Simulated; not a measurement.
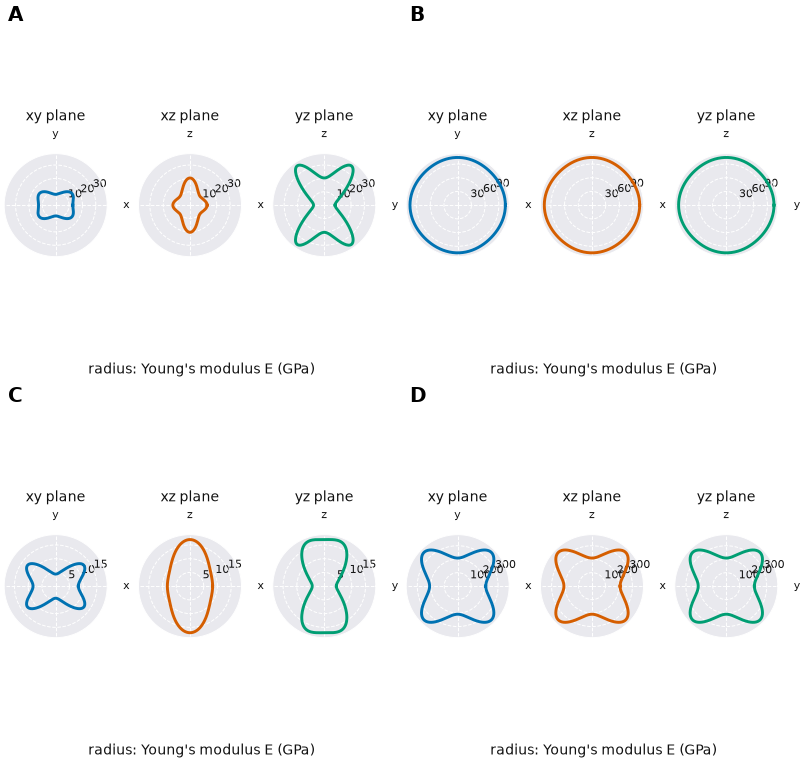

Each panel shows the Young's modulus as a function of direction in the xy, xz and yz planes for one of these solids: Br, Cmce (No. 64), 34.0 Å³/atom; GaN, Fm-3m (No. 225), 9.7 Å³/atom; I, Cmce (No. 64), 42.6 Å³/atom; Mg₂Ge, Fm-3m (No. 225), 21.6 Å³/atom.

How it was computed, with an electronic-structure code: plane-wave DFT, no spin polarisation; elastic constants in Voigt order on the axes of the given cell. Level: PBE.

Match the panels to the solids.

A is I (E along x, y, z: 12.8, 8.06, 20.3 GPa); B is Mg₂Ge (E along x, y, z: 104, 104, 104 GPa); C is Br (E along x, y, z: 8.24, 4.39, 17 GPa); D is GaN (E along x, y, z: 208, 208, 208 GPa).

Cost: 4 timed runs behind this (PBE elastic-constant) took 3.7 s to 1.9 min of wall time each, on 1 to 2 threads of various Arm Neoverse and Intel Xeon processors. Shared hosts; development build.
